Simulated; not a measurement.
**Geometry relaxation, with input and output: Cu (part 2 of 2)**

The same run, continued: Cu (defect cell, 26 atoms in the cell); DFT, PBE, plane waves, PAW, no spin polarisation; cutoff 420 eV, 1×1×1 k-mesh, Gaussian smearing of 0.1 eV. The structure derives from a Materials Project entry. It belongs to a series of runs on one base structure; here: Cu vacancy (site a), charge +0, atoms relaxed at the host's cell. The settings are looser than a standard set-up, so the numbers are not reference values.

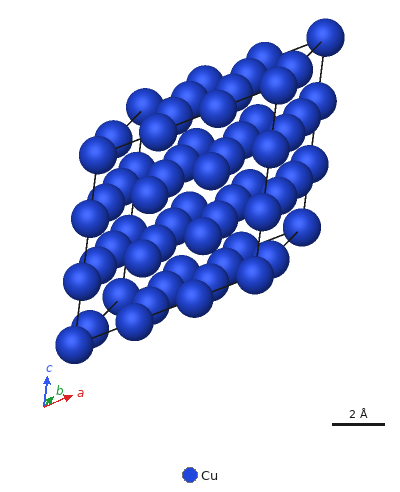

**Figure 1.** The geometry at step 3 of the log (spheres-only view of the cell of the calculation, seen slightly off an axis).

Output, continued
```
  k-point 0: bands = ["-96.8339", "-96.8272", "-96.8272", "-96.8272", "-96.8249", "-96.8249", "-96.8243", "-96.8240", "-96.8240", "-96.8240", ... 87 levels left out ..., "-54.1516", "-54.1473", "-54.1473", "-54.1473", "-54.1452", "-54.1452", "-54.1452", "6.5958", "9.7475", "9.8265", "9.8265", "9.8265", "9.8915", "9.8915", "9.8915", "10.3150", "10.5733", "10.5733", "10.5733", "10.5997", "10.5997", "11.1902", "11.6703", "11.6703", "11.7029", "11.7029", "11.7029", "11.7327", "11.7327",
      "11.7442", "11.7442", "11.7442", "11.7567", "11.7767", "11.7767", "11.7767", "11.8745", "11.8745", "11.8745", "11.8965", "11.8965", "11.8965", "11.9908", "12.0100", "12.0100", "12.0100", "12.0230", "12.0459", "12.0459", "12.0459", "12.2459", "12.2459", "12.5837", "12.5837", "12.6047", "12.6047", "12.6047", "12.6462", "12.6922", "12.6922", "12.6922", "12.7019", "12.7019", "12.7019", "12.7485", "12.7485", "12.7485", "12.8169", "12.8169",
      "12.8169", "12.8264", "12.8264", "12.8264", "12.8356", "12.8356", "12.8465", "12.8465", "12.8465", "12.8467", "12.8476", "12.8476", "12.8476", "12.9662", "12.9662", "12.9662", "12.9798", "13.0290", "13.0290", "13.3342", "13.3342", "13.3342", "13.4556", "13.5041", "13.5041", "13.5041", "13.5100", "13.5100", "13.5100", "13.5192", "13.5192", "13.5245", "13.5245", "13.5245", "13.6182", "13.6182", "13.7711", "13.7711", "13.7711", "13.7843",
      "13.7843", "13.7843", "13.8178", "13.8178", "13.8272", "13.8272", "13.8272", "13.8605", "13.8605", "13.8605", "13.8635", "13.8635", "13.8635", "13.8721", "13.8721", "13.8721", "13.8749", "13.8749", "13.8749", "13.8835", "13.8835", "13.9127", "13.9143", "13.9143", "13.9143", "13.9324", "13.9324", "13.9324", "13.9343", "13.9343", "13.9343", "13.9459", "13.9459", "13.9586", "13.9586", "13.9732", "13.9877", "13.9877", "13.9877", "13.9940",
      "13.9940", "13.9940", "14.1587", "18.9036", "18.9036", "18.9036", "18.9200", "18.9200", "18.9573", "18.9573", "18.9573", "19.2427", "19.2427", "19.2427", "19.5582", "21.5418", "21.5418", "21.5418", "21.5697", "21.5697", "21.5767", "21.5767", "21.5767", "21.6443", "22.3829", "22.3829", "22.3829", "24.0774", "24.0774", "24.0774", "24.1266", "24.1266", "24.1443", "24.1443", "24.1443", "24.2100", "24.2100", "24.2100", "24.3011", "24.3011",
      "24.3011", "24.3436", "24.3539", "24.6774", "24.6774", "24.6774", "25.4585", "29.3120", "29.3120", "29.3522", "29.4632"]
--- Relaxed structure (4 steps of the walk, 4 accepted, 0 SCFs on fresh bases) ---
  F+E_penalty+E_count = -172260.57910890 eV   max|allowed force component| = 1.107e-2 eV/Å
  atoms:
    - { symbol: Cu, position: [-4.9016534912206576e-20, 0.3314515656888805, -4.9016534912206576e-20] }
    - { symbol: Cu, position: [5.940368233634386e-20, 0.00188176764445285, -1.5743675216075704e-19] }
    - { symbol: Cu, position: [-2.7755575615628914e-17, 0.6666666666666667, 0.3352151009777862] }
    - { symbol: Cu, position: [-5.551115123125783e-17, 0.33145156568888057, 0.3352151009777862] }
    - { symbol: Cu, position: [-0.0015354672815987014, 0.0005118224271996041, 0.3338451557605329] }
    - { symbol: Cu, position: [0.0, 0.6666666666666667, 0.6647848990222138] }
    - { symbol: Cu, position: [0.0015354672815987014, 0.33282151090613377, 0.666154844239467] }
    - { symbol: Cu, position: [-5.551115123125783e-17, 0.0018817676444528586, 0.6647848990222138] }
    - { symbol: Cu, position: [0.3352151009777862, 0.6666666666666667, -2.7755575615628914e-17] }
    - { symbol: Cu, position: [0.3352151009777862, 0.33145156568888057, -5.551115123125783e-17] }
    - { symbol: Cu, position: [0.3338451557605329, 0.0005118224271996041, -0.0015354672815987014] }
    - { symbol: Cu, position: [0.3338451557605329, 0.6651311993850679, 0.3338451557605329] }
    - { symbol: Cu, position: [0.32900024846242515, 0.3376664182042416, 0.32900024846242515] }
    - { symbol: Cu, position: [0.3338451557605329, 0.0005118224271996041, 0.3338451557605329] }
    - { symbol: Cu, position: [0.3352151009777861, 0.6666666666666667, 0.6647848990222138] }
    - { symbol: Cu, position: [0.3290002484624251, 0.33766641820424165, 0.6709997515375747] }
    - { symbol: Cu, position: [0.3290002484624252, 0.9956669151290918, 0.6709997515375747] }
    - { symbol: Cu, position: [0.6647848990222138, 0.6666666666666667, 0.0] }
    - { symbol: Cu, position: [0.666154844239467, 0.33282151090613377, 0.0015354672815987014] }
    - { symbol: Cu, position: [0.6647848990222138, 0.0018817676444528586, -5.551115123125783e-17] }
    - { symbol: Cu, position: [0.6647848990222138, 0.6666666666666667, 0.3352151009777861] }
    - { symbol: Cu, position: [0.6709997515375747, 0.33766641820424165, 0.3290002484624251] }
    - { symbol: Cu, position: [0.6709997515375747, 0.9956669151290918, 0.3290002484624252] }
    - { symbol: Cu, position: [0.666154844239467, 0.6682021339482654, 0.666154844239467] }
    - { symbol: Cu, position: [0.666154844239467, 0.33282151090613377, 0.666154844239467] }
    - { symbol: Cu, position: [0.6709997515375749, -0.0043330848709081105, 0.6709997515375749] }
```

Trajectory as extended XYZ (Å, eV, eV/Å), 4 frames, from step=1 to step=4
```
26
Lattice="-5.4447 0.0000 5.4447 -5.4447 -5.4447 0.0000 0.0000 -5.4447 5.4447" Properties=species:S:1:pos:R:3:forces:R:3 step=1 energy=-172260.52989
Cu   -1.8149   -1.8149    0.0000    0.0220   0.0220   0.0000
Cu    0.0000    0.0000    0.0000   -0.0220  -0.0220   0.0000
Cu   -3.6298   -5.4447    1.8149    0.0000  -0.0220   0.0220
Cu   -1.8149   -3.6298    1.8149    0.0220   0.0000   0.0220
Cu    0.0000   -1.8149    1.8149    0.0192  -0.0192  -0.0192
Cu   -3.6298   -7.2596    3.6298    0.0000   0.0220  -0.0220
Cu   -1.8149   -5.4447    3.6298   -0.0192   0.0192   0.0192
Cu    0.0000   -3.6298    3.6298   -0.0220   0.0000  -0.0220
Cu   -5.4447   -3.6298    1.8149   -0.0220   0.0000   0.0220
Cu   -3.6298   -1.8149    1.8149    0.0000   0.0220   0.0220
Cu   -1.8149    0.0000    1.8149   -0.0192   0.0192  -0.0192
Cu   -5.4447   -5.4447    3.6298    0.0192   0.0192   0.0192
Cu   -3.6298   -3.6298    3.6298    0.0000   0.0000  -0.3190
Cu   -1.8149   -1.8149    3.6298   -0.0192  -0.0192   0.0192
Cu   -5.4447   -7.2596    5.4447   -0.0220   0.0220   0.0000
Cu   -3.6298   -5.4447    5.4447    0.0000  -0.3190   0.0000
Cu   -7.2596   -9.0745    5.4447    0.3190   0.0000   0.0000
Cu   -7.2596   -3.6298    3.6298    0.0220   0.0000  -0.0220
Cu   -5.4447   -1.8149    3.6298    0.0192  -0.0192   0.0192
Cu   -3.6298    0.0000    3.6298    0.0000  -0.0220  -0.0220
Cu   -7.2596   -5.4447    5.4447    0.0220  -0.0220   0.0000
Cu   -5.4447   -3.6298    5.4447   -0.3190   0.0000   0.0000
Cu   -9.0745   -7.2596    5.4447    0.0000   0.3190   0.0000
Cu   -7.2596   -7.2596    7.2596   -0.0192  -0.0192  -0.0192
Cu   -5.4447   -5.4447    7.2596    0.0192   0.0192  -0.0192
Cu   -3.6298   -3.6298    7.2596    0.0000   0.0000   0.3190
26
Lattice="-5.4447 0.0000 5.4447 -5.4447 -5.4447 0.0000 0.0000 -5.4447 5.4447" Properties=species:S:1:pos:R:3:forces:R:3 step=2 energy=-172260.54902
Cu   -1.8142   -1.8142    0.0000    0.0287   0.0287   0.0000
Cu   -0.0007   -0.0007    0.0000   -0.0287  -0.0287   0.0000
Cu   -3.6298   -5.4454    1.8156    0.0000  -0.0287   0.0287
Cu   -1.8142   -3.6298    1.8156    0.0287   0.0000   0.0287
Cu    0.0005   -1.8154    1.8144    0.0214  -0.0214  -0.0214
Cu   -3.6298   -7.2589    3.6291    0.0000   0.0287  -0.0287
Cu   -1.8154   -5.4442    3.6303   -0.0214   0.0214   0.0214
Cu   -0.0007   -3.6298    3.6291   -0.0287   0.0000  -0.0287
Cu   -5.4454   -3.6298    1.8156   -0.0287   0.0000   0.0287
Cu   -3.6298   -1.8142    1.8156    0.0000   0.0287   0.0287
Cu   -1.8154    0.0005    1.8144   -0.0214   0.0214  -0.0214
Cu   -5.4442   -5.4442    3.6303    0.0214   0.0214   0.0214
Cu   -3.6298   -3.6298    3.6187    0.0000   0.0000  -0.2339
Cu   -1.8154   -1.8154    3.6303   -0.0214  -0.0214   0.0214
Cu   -5.4454   -7.2589    5.4447   -0.0287   0.0287   0.0000
Cu   -3.6298   -5.4558    5.4447    0.0000  -0.2339   0.0000
Cu   -7.2485   -9.0745    5.4447    0.2339   0.0000   0.0000
Cu   -7.2589   -3.6298    3.6291    0.0287   0.0000  -0.0287
Cu   -5.4442   -1.8154    3.6303    0.0214  -0.0214   0.0214
Cu   -3.6298   -0.0007    3.6291    0.0000  -0.0287  -0.0287
Cu   -7.2589   -5.4454    5.4447    0.0287  -0.0287   0.0000
Cu   -5.4558   -3.6298    5.4447   -0.2339   0.0000   0.0000
Cu   -9.0745   -7.2485    5.4447    0.0000   0.2339   0.0000
Cu   -7.2601   -7.2601    7.2591   -0.0214  -0.0214  -0.0214
Cu   -5.4442   -5.4442    7.2591    0.0214   0.0214  -0.0214
Cu   -3.6298   -3.6298    7.2707    0.0000   0.0000   0.2339
26
Lattice="-5.4447 0.0000 5.4447 -5.4447 -5.4447 0.0000 0.0000 -5.4447 5.4447" Properties=species:S:1:pos:R:3:forces:R:3 step=3 energy=-172260.57911
Cu   -1.8047   -1.8047    0.0000    0.0063   0.0063   0.0000
Cu   -0.0102   -0.0102    0.0000   -0.0063  -0.0063   0.0000
Cu   -3.6298   -5.4550    1.8251    0.0000  -0.0063   0.0063
Cu   -1.8047   -3.6298    1.8251    0.0063   0.0000   0.0063
Cu    0.0056   -1.8205    1.8093   -0.0048   0.0048   0.0048
Cu   -3.6298   -7.2494    3.6196    0.0000   0.0063  -0.0063
Cu   -1.8205   -5.4391    3.6354    0.0048  -0.0048  -0.0048
Cu   -0.0102   -3.6298    3.6196   -0.0063   0.0000  -0.0063
Cu   -5.4550   -3.6298    1.8251   -0.0063   0.0000   0.0063
Cu   -3.6298   -1.8047    1.8251    0.0000   0.0063   0.0063
Cu   -1.8205    0.0056    1.8093    0.0048  -0.0048   0.0048
Cu   -5.4391   -5.4391    3.6354   -0.0048  -0.0048  -0.0048
Cu   -3.6298   -3.6298    3.5826    0.0000   0.0000   0.0110
Cu   -1.8205   -1.8205    3.6354    0.0048   0.0048  -0.0048
Cu   -5.4550   -7.2494    5.4447   -0.0063   0.0063   0.0000
Cu   -3.6298   -5.4919    5.4447    0.0000   0.0110   0.0000
Cu   -7.2124   -9.0745    5.4447   -0.0110   0.0000   0.0000
Cu   -7.2494   -3.6298    3.6196    0.0063   0.0000  -0.0063
Cu   -5.4391   -1.8205    3.6354   -0.0048   0.0048  -0.0048
Cu   -3.6298   -0.0102    3.6196    0.0000  -0.0063  -0.0063
Cu   -7.2494   -5.4550    5.4447    0.0063  -0.0063   0.0000
Cu   -5.4919   -3.6298    5.4447    0.0110   0.0000   0.0000
Cu   -9.0745   -7.2124    5.4447    0.0000  -0.0110   0.0000
Cu   -7.2652   -7.2652    7.2540    0.0048   0.0048   0.0048
Cu   -5.4391   -5.4391    7.2540   -0.0048  -0.0048   0.0048
Cu   -3.6298   -3.6298    7.3068    0.0000   0.0000  -0.0110
26
Lattice="-5.4447 0.0000 5.4447 -5.4447 -5.4447 0.0000 0.0000 -5.4447 5.4447" Properties=species:S:1:pos:R:3:forces:R:3 step=4 energy=-172260.57911
Cu   -1.8047   -1.8047    0.0000    0.0063   0.0063   0.0000
Cu   -0.0102   -0.0102    0.0000   -0.0063  -0.0063   0.0000
Cu   -3.6298   -5.4550    1.8251    0.0000  -0.0063   0.0063
Cu   -1.8047   -3.6298    1.8251    0.0063   0.0000   0.0063
Cu    0.0056   -1.8205    1.8093   -0.0048   0.0048   0.0048
Cu   -3.6298   -7.2494    3.6196    0.0000   0.0063  -0.0063
Cu   -1.8205   -5.4391    3.6354    0.0048  -0.0048  -0.0048
Cu   -0.0102   -3.6298    3.6196   -0.0063   0.0000  -0.0063
Cu   -5.4550   -3.6298    1.8251   -0.0063   0.0000   0.0063
Cu   -3.6298   -1.8047    1.8251    0.0000   0.0063   0.0063
Cu   -1.8205    0.0056    1.8093    0.0048  -0.0048   0.0048
Cu   -5.4391   -5.4391    3.6354   -0.0048  -0.0048  -0.0048
Cu   -3.6298   -3.6298    3.5826    0.0000   0.0000   0.0111
Cu   -1.8205   -1.8205    3.6354    0.0048   0.0048  -0.0048
Cu   -5.4550   -7.2494    5.4447   -0.0063   0.0063   0.0000
Cu   -3.6298   -5.4919    5.4447    0.0000   0.0111   0.0000
Cu   -7.2124   -9.0745    5.4447   -0.0111   0.0000   0.0000
Cu   -7.2494   -3.6298    3.6196    0.0063   0.0000  -0.0063
Cu   -5.4391   -1.8205    3.6354   -0.0048   0.0048  -0.0048
Cu   -3.6298   -0.0102    3.6196    0.0000  -0.0063  -0.0063
Cu   -7.2494   -5.4550    5.4447    0.0063  -0.0063   0.0000
Cu   -5.4919   -3.6298    5.4447    0.0111   0.0000   0.0000
Cu   -9.0745   -7.2124    5.4447    0.0000  -0.0111   0.0000
Cu   -7.2652   -7.2652    7.2540    0.0048   0.0048   0.0048
Cu   -5.4391   -5.4391    7.2540   -0.0048  -0.0048   0.0048
Cu   -3.6298   -3.6298    7.3068    0.0000   0.0000  -0.0111
```

The run was set up as follows.

Input
```yaml
crystal:
  lattice:
    - [-5.4447042257, 0.0, 5.4447042257]
    - [-5.4447042257, -5.4447042257, 0.0]
    - [0.0, -5.4447042257, 5.4447042257]
  atoms:
    - { symbol: Cu, position: [0.0, 0.3333333333, 0.0] }
    - { symbol: Cu, position: [0.0, 0.0, 0.0] }
    - { symbol: Cu, position: [0.0, 0.6666666667, 0.3333333333] }
    - { symbol: Cu, position: [0.0, 0.3333333333, 0.3333333333] }
    - { symbol: Cu, position: [0.0, 0.0, 0.3333333333] }
    - { symbol: Cu, position: [0.0, 0.6666666667, 0.6666666667] }
    - { symbol: Cu, position: [0.0, 0.3333333333, 0.6666666667] }
    - { symbol: Cu, position: [0.0, 0.0, 0.6666666667] }
    - { symbol: Cu, position: [0.3333333333, 0.6666666667, 0.0] }
    - { symbol: Cu, position: [0.3333333333, 0.3333333333, 0.0] }
    - { symbol: Cu, position: [0.3333333333, 0.0, 0.0] }
    - { symbol: Cu, position: [0.3333333333, 0.6666666667, 0.3333333333] }
    - { symbol: Cu, position: [0.3333333333, 0.3333333333, 0.3333333333] }
    - { symbol: Cu, position: [0.3333333333, 0.0, 0.3333333333] }
    - { symbol: Cu, position: [0.3333333333, 0.6666666667, 0.6666666667] }
    - { symbol: Cu, position: [0.3333333333, 0.3333333333, 0.6666666667] }
    - { symbol: Cu, position: [0.3333333333, 1.0, 0.6666666667] }
    - { symbol: Cu, position: [0.6666666667, 0.6666666667, 0.0] }
    - { symbol: Cu, position: [0.6666666667, 0.3333333333, 0.0] }
    - { symbol: Cu, position: [0.6666666667, 0.0, 0.0] }
    - { symbol: Cu, position: [0.6666666667, 0.6666666667, 0.3333333333] }
    - { symbol: Cu, position: [0.6666666667, 0.3333333333, 0.3333333333] }
    - { symbol: Cu, position: [0.6666666667, 1.0, 0.3333333333] }
    - { symbol: Cu, position: [0.6666666667, 0.6666666667, 0.6666666667] }
    - { symbol: Cu, position: [0.6666666667, 0.3333333333, 0.6666666667] }
    - { symbol: Cu, position: [0.6666666667, 0.0, 0.6666666667] }
basis:
  ecutwfc: 420
  xc_grid: 2
kpoints:
  mp_grid: { grid: [1, 1, 1], shift: [0.0, 0.0, 0.0] }
hamiltonian:
  xc: pbe
scf:
  occupations: { method: gaussian, width: 0.1 }
output:
  forces: true
  stress: false
  eigenvalues: true
relax:
  adjacent_minimum: "off"
  f_tol: 0.025
  max_steps: 45
```

Launched with:
```bash
dft run input.yaml --threads 4 --pin off --max-ram 8192MiB --backend cpu --events-out ev --progress --plain --runs-dir out
```

Key numbers

| quantity | value |
| --- | --- |
| outcome | converged |
| electrons treated | 494 |
| free energy | −172260.5791 eV |
| Fermi energy | 14.076 eV |
| gap on the k-point mesh | none (metallic) |
| final volume | 322.81 Å³ |
| largest force (length of the vector) at the end | 0.011 eV/Å |
| hardware | 4 threads of Intel Xeon @ 2.70GHz, 189 GiB of memory available, shared host |
| wall time | 15 s (CPU time 46 s) |
| peak memory | 0.66 GiB |

Settings noted for this run: Cu vacancy (site a), charge +0, atoms relaxed at the host's cell. These settings are looser than, or depart from, a standard set-up, so the numbers are not reference values for this system. The k-point mesh is coarse (a preliminary or cheap run), so energies and forces are approximate.
